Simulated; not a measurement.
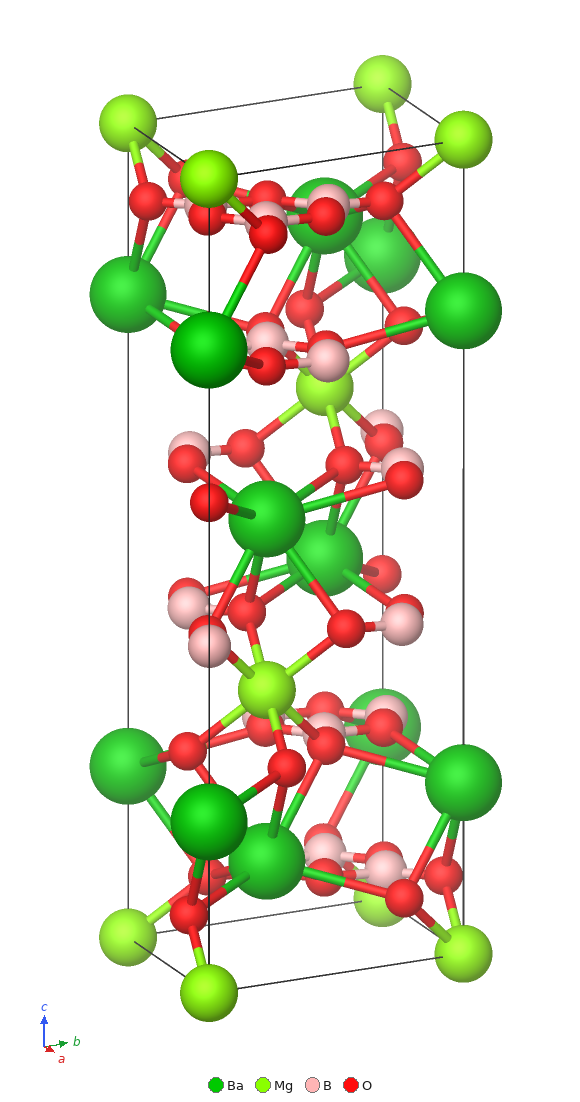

View slightly off an axis, drawn as a ball-and-stick model. The wireframe shows the conventional unit cell.

The composition is Ba2MgB6O12.

Question: Describe the environment of the Mg atoms.

Answer: Six O in a distorted octahedral arrangement.

Question: In how many dimensions do the bonds extend?

Answer: With all bonds counted the structure is a three-dimensional framework. Leaving out the bonds to Ba, what remains is MgB6O12 layers parallel to (001).

Starting structure: a measured structure from the Crystallography Open Database. The atoms were relaxed in a fixed cell with DFT, PBE, plane-wave PAW, scalar-relativistic.

The run behind this (21 atoms in its input) took 1.9 min of wall time on one thread of Arm Neoverse V2. The host was shared, so the time is rough. The program was a development build.
